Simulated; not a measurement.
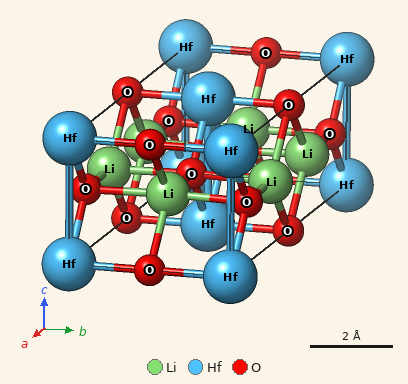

We look at a ball-and-stick model of the crystal slightly off an axis. One conventional unit cell is framed, with atoms on its boundary repeated.

In words:

The solid is Li2HfO3. The symmetry is that of C2/m (No. 12), on a base-centred monoclinic lattice. Content of the cell: 4 Li, 2 Hf, 6 O (Z = 2).

It derives from a structure listed in the Materials Project. It is drawn as it came out of a relaxation with DFT, PBEsol, plane waves, PAW.

Time and hardware: the PBEsol relaxation behind this (6 atoms in its input) needed 4.2 min on 2 threads of AMD EPYC 7571, with a peak memory of 0.53 GiB. The host was shared with other jobs. The program was a development build.
